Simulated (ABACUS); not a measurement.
**Run report: PtS, single-point calculation at one volume of an equation of state (part 1 of 2)**

System: PtS (4 atoms in the cell).
Method: Kohn-Sham DFT of a periodic cell, PBE, PseudoDojo NC SR 0.4.1 PBE standard, no spin polarisation (ABACUS 3.10.1).

The structure derives from a Materials Project entry. It belongs to a series of runs on one base structure; here: volume scaled by 0.94.

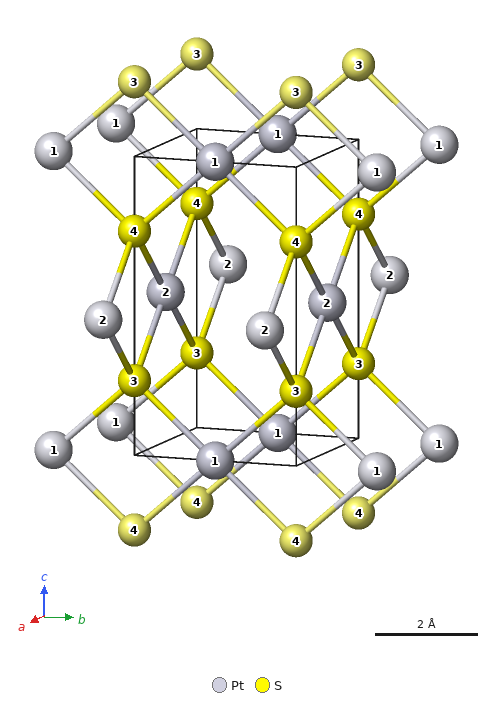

The structure (ball-and-stick view of the cell of the calculation, seen slightly off an axis; neighbours outside the cell are drawn fainter; atoms are numbered from 1 in the order of the input). Near neighbours in the crystal (not all of them lie inside the picture): Pt has 4 S at 2.27 Å; S has 4 Pt at 2.27 Å.

Key numbers:

```tsv
quantity	value
outcome	converged
space group (tolerance 0.01 Å)	P4₂/mmc (131)
electrons treated	48
free energy	−7709.3531 eV
Fermi energy	13.956 eV
gap on the k-point mesh	0.76 eV
pressure	13.38 GPa
largest force (length of the vector)	under 0.001 eV/Å
hardware	4 threads of Intel Xeon @ 2.50GHz (Skylake/Cascade Lake), 16 GiB of memory available, shared host
wall time	59 s (CPU time 3.9 min)
peak memory	0.68 GiB
```

Notes:

Spin–orbit coupling is left out, which matters for Pt. The cell is under a pressure of 13.4 GPa at this level, so it is not at its volume of zero pressure.

Input file:
```
INPUT_PARAMETERS
suffix              PtS
calculation         scf
basis_type          pw
pseudo_dir          ./
symmetry            1
dft_functional      pbe
ecutwfc             84
pseudo_rcut         10
nspin               1
nbands              29
ks_solver           dav
smearing_method     fd
smearing_sigma      0.00367493
scf_thr             1e-08
scf_nmax            100
mixing_type         broyden
mixing_beta         0.7
cal_force           1
cal_stress          1
kpar                4
```

File STRU:
```
ATOMIC_SPECIES
Pt 195.0840 Pt.upf
S 32.0600 S.upf

LATTICE_CONSTANT
1.8897261246

LATTICE_VECTORS
3.4231261681 0.0000000000 0.0000000000
0.0000000000 3.4231261681 0.0000000000
0.0000000000 0.0000000000 5.9914365315

ATOMIC_POSITIONS
Direct

Pt
0.0
2
0.0000000000 0.5000000000 0.0000000000 1 1 1
0.5000000000 0.0000000000 0.5000000000 1 1 1

S
0.0
2
0.0000000000 0.0000000000 0.2500000000 1 1 1
0.0000000000 0.0000000000 0.7500000000 1 1 1
```

File KPT:
```
K_POINTS
0
Gamma
8 8 5 0 0 0
```

Launch command:
```bash
OMP_NUM_THREADS=1 mpirun -np 4 abacus > log
```

Output:
```
ABACUS v3.10.1

               Atomic-orbital Based Ab-initio Computation at UStc

 ------------------------------------------------------------------------------------

 READING GENERAL INFORMATION
                           global_out_dir = OUT.PtS/
                           global_in_card = INPUT
                               pseudo_dir = ./
                              orbital_dir =
                                    DSIZE = 4
                                    GSIZE = 1

 READING UNITCELL INFORMATION
                                    ntype = 2
                  lattice constant (Bohr) = 1.88973
              lattice constant (Angstrom) = 1

 READING ATOM TYPE 1
                               atom label = Pt
                      L=0, number of zeta = 1
                      L=1, number of zeta = 1
                      L=2, number of zeta = 1
             number of atom for this type = 2

 READING ATOM TYPE 2
                               atom label = S
                      L=0, number of zeta = 1
                      L=1, number of zeta = 1
                      L=2, number of zeta = 1
             number of atom for this type = 2

                        TOTAL ATOM NUMBER = 4
DIRECT COORDINATES
    atom                   x                   y                   z     mag                  vx                  vy                  vz
taud_Pt1            0.0000000000        0.5000000000        0.0000000000  0.0000        0.0000000000        0.0000000000        0.0000000000
taud_Pt2            0.5000000000        0.0000000000        0.5000000000  0.0000        0.0000000000        0.0000000000        0.0000000000
taud_S1            0.0000000000        0.0000000000        0.2500000000  0.0000        0.0000000000        0.0000000000        0.0000000000
taud_S2            0.0000000000        0.0000000000        0.7500000000  0.0000        0.0000000000        0.0000000000        0.0000000000

                          Volume (Bohr^3) = 473.776
                             Volume (A^3) = 70.2063

 Lattice vectors: (Cartesian coordinate: in unit of a_0)
             +3.42313                  +0                  +0
                   +0            +3.42313                  +0
                   +0                  +0            +5.99144
 Reciprocal vectors: (Cartesian coordinate: in unit of 2 pi/a_0)
            +0.292131                  -0                  +0
                   -0           +0.292131                  -0
                   +0                  -0           +0.166905
 The esolver type has been set to : ksdft_pw

                PAO radial cut off (Bohr) = 10

 Read in pseudopotential file is Pt.upf
                     pseudopotential type = NC
          exchange-correlation functional = PBE
                 nonlocal core correction = 1
                        valence electrons = 18
                                     lmax = 3
                           number of zeta = 4
                     number of projectors = 8
                           L of projector = 0
                           L of projector = 0
                           L of projector = 1
                           L of projector = 1
                           L of projector = 2
                           L of projector = 2
                           L of projector = 3
                           L of projector = 3
                PAO radial cut off (Bohr) = 10

 Read in pseudopotential file is S.upf
                     pseudopotential type = NC
          exchange-correlation functional = PBE
                 nonlocal core correction = 1
                        valence electrons = 6
                                     lmax = 2
                           number of zeta = 2
                     number of projectors = 6
                           L of projector = 0
                           L of projector = 0
                           L of projector = 1
                           L of projector = 1
                           L of projector = 2
                           L of projector = 2
     initial pseudo atomic orbital number = 28

 SETUP THE ELECTRONS NUMBER
            electron number of element Pt = 18
      total electron number of element Pt = 36
             electron number of element S = 6
       total electron number of element S = 12
            AUTOSET number of electrons:  = 48
                           occupied bands = 24
                                   NBANDS = 29
                                   NLOCAL = 36

%%%%%%%%%%%%%%%%%%%%%%%%%%%%%%%%%%%%%%%%%%%%%%%%%%%%%%%%%%%%%%%%%%%%%%%%%%%%%%%%%%%%%%%%%%%%%%%%%%%%%%%%%%
 Warning: the number of valence electrons in pseudopotential > 10 for Pt: [Xe] 4f14 5d9 6s1
 Pseudopotentials with additional electrons can yield (more) accurate outcomes, but may be less efficient.
 If you're confident that your chosen pseudopotential is appropriate, you can safely ignore this warning.
%%%%%%%%%%%%%%%%%%%%%%%%%%%%%%%%%%%%%%%%%%%%%%%%%%%%%%%%%%%%%%%%%%%%%%%%%%%%%%%%%%%%%%%%%%%%%%%%%%%%%%%%%%

 SETUP THE PLANE WAVE BASIS
 energy cutoff for charge/potential (unit:Ry) = 336
            fft grid for charge/potential = [ 40, 40, 72 ]
                        fft grid division = [ 1, 1, 1 ]
        big fft grid for charge/potential = [ 40, 40, 72 ]
                                     nbxx = 115200
                                     nrxx = 115200

 SETUP PLANE WAVES FOR CHARGE/POTENTIAL
                    number of plane waves = 49279
                         number of sticks = 1117

 PARALLEL PW FOR CHARGE/POTENTIAL
     PROC   COLUMNS(POT)             PW
        1           1117          49279
 --------------- sum -------------------
        1           1117          49279
                            number of |g| = 3067
                                  max |g| = 30.3811
                                  min |g| = 0

----------- Double Check Mixing Parameters Begin ------------
mixing_type: broyden
mixing_beta: 0.7
mixing_gg0: 1
mixing_gg0_min: 0.1
mixing_ndim: 8
----------- Double Check Mixing Parameters End ------------

 LATTICE VECTORS: (CARTESIAN COORDINATE: IN UNIT OF A0)
             +3.42313                  +0                  +0
                   +0            +3.42313                  +0
                   +0                  +0            +5.99144
                       right hand lattice = 1
                                   NORM_A = 3.42313
                                   NORM_B = 3.42313
                                   NORM_C = 5.99144
                           ALPHA (DEGREE) = 90
                           BETA  (DEGREE) = 90
                           GAMMA (DEGREE) = 90

 The lattice vectors have been changed (STRU_SIMPLE.cif)

(for optimal symmetric configuration:)
                             BRAVAIS TYPE = 5
                     BRAVAIS LATTICE NAME = 05. Tetrogonal P (simple)
                                    ibrav = 5
                                    IBRAV = 5
                                  BRAVAIS = SIMPLE TETROGONAL CELL
                       LATTICE CONSTANT A = 3.42313
                                C/A RATIO = 1.75028
Original cell was already a primitive cell.
                        ROTATION MATRICES = 16
              PURE POINT GROUP OPERATIONS = 8
                   SPACE GROUP OPERATIONS = 16
                                       C2 = 3
                                       C3 = 0
                                       C4 = 0
                                       C6 = 0
                                       S1 = 3
                                       S3 = 0
                                       S4 = 0
                                       S6 = 0
                              POINT GROUP = D_2h
               POINT GROUP IN SPACE GROUP = D_4h

 SETUP K-POINTS
                                    nspin = 1
                   Input type of k points = Monkhorst-Pack(Gamma)
                                   nkstot = 320
                       right hand lattice = 1
(for reciprocal lattice: )
                             BRAVAIS TYPE = 5
                     BRAVAIS LATTICE NAME = 05. Tetrogonal P (simple)
                                    ibrav = 5
                       right hand lattice = 1
(for k-lattice: )
                             BRAVAIS TYPE = 5
                     BRAVAIS LATTICE NAME = 05. Tetrogonal P (simple)
                                    ibrav = 5
                       right hand lattice = 1
                        ROTATION MATRICES = 16
                               nkstot_ibz = 45
K-POINTS REDUCTION ACCORDING TO SYMMETRY
     IBZ    DIRECT_X    DIRECT_Y    DIRECT_Z  WEIGHT  ibz2bz
       1  0.00000000  0.00000000  0.00000000  0.0031       0
       2  0.12500000  0.00000000  0.00000000  0.0125       1
       3  0.25000000  0.00000000  0.00000000  0.0125       2
       4  0.37500000  0.00000000  0.00000000  0.0125       3
       5  0.50000000  0.00000000  0.00000000  0.0063       4
       6  0.12500000  0.12500000  0.00000000  0.0125       9
       7  0.25000000  0.12500000  0.00000000  0.0250      10
       8  0.37500000  0.12500000  0.00000000  0.0250      11
       9  0.50000000  0.12500000  0.00000000  0.0125      12
      10  0.25000000  0.25000000  0.00000000  0.0125      18
      11  0.37500000  0.25000000  0.00000000  0.0250      19
      12  0.50000000  0.25000000  0.00000000  0.0125      20
      13  0.37500000  0.37500000  0.00000000  0.0125      27
      14  0.50000000  0.37500000  0.00000000  0.0125      28
      15  0.50000000  0.50000000  0.00000000  0.0031      36
      16  0.00000000  0.00000000  0.20000000  0.0063      64
      17  0.12500000  0.00000000  0.20000000  0.0250      65
      18  0.25000000  0.00000000  0.20000000  0.0250      66
      19  0.37500000  0.00000000  0.20000000  0.0250      67
      20  0.50000000  0.00000000  0.20000000  0.0125      68
      21  0.12500000  0.12500000  0.20000000  0.0250      73
      22  0.25000000  0.12500000  0.20000000  0.0500      74
      23  0.37500000  0.12500000  0.20000000  0.0500      75
      24  0.50000000  0.12500000  0.20000000  0.0250      76
      25  0.25000000  0.25000000  0.20000000  0.0250      82
      26  0.37500000  0.25000000  0.20000000  0.0500      83
      27  0.50000000  0.25000000  0.20000000  0.0250      84
      28  0.37500000  0.37500000  0.20000000  0.0250      91
      29  0.50000000  0.37500000  0.20000000  0.0250      92
      30  0.50000000  0.50000000  0.20000000  0.0063     100
[... 15 further k points ...]

                               nkstot now = 45
[... K-POINTS DIRECT COORDINATES: 45 rows ...]

           k-point number in this process = 12
       minimum distributed K point number = 11
[... stars of the k points ...]

[... K-POINTS CARTESIAN COORDINATES: 12 rows ...]

[... K-POINTS DIRECT COORDINATES: 12 rows ...]

 SETUP PLANE WAVES FOR WAVE FUNCTIONS
     energy cutoff for wavefunc (unit:Ry) = 84
              fft grid for wave functions = [ 40, 40, 72 ]
                    number of plane waves = 7251
                         number of sticks = 305

 PARALLEL PW FOR WAVE FUNCTIONS
     PROC   COLUMNS(POT)             PW
        1            305           7251
 --------------- sum -------------------
        1            305           7251

 SETUP NONLOCAL PSEUDOPOTENTIALS IN PLANE WAVE BASIS
 Pt non-local projectors:
 projector 1 L=0
 projector 2 L=0
 projector 3 L=1
 projector 4 L=1
 projector 5 L=2
 projector 6 L=2
 projector 7 L=3
 projector 8 L=3
 S non-local projectors:
 projector 1 L=0
 projector 2 L=0
 projector 3 L=1
 projector 4 L=1
 projector 5 L=2
 projector 6 L=2
      TOTAL NUMBER OF NONLOCAL PROJECTORS = 100

 Init Non-Local PseudoPotential table :
 Init Non-Local-Pseudopotential done.

                                     npwx = 6183

 Make real space PAO into reciprocal space.
       max mesh points in Pseudopotential = 1001
     dq(describe PAO in reciprocal space) = 0.01
                                    max q = 1104
```
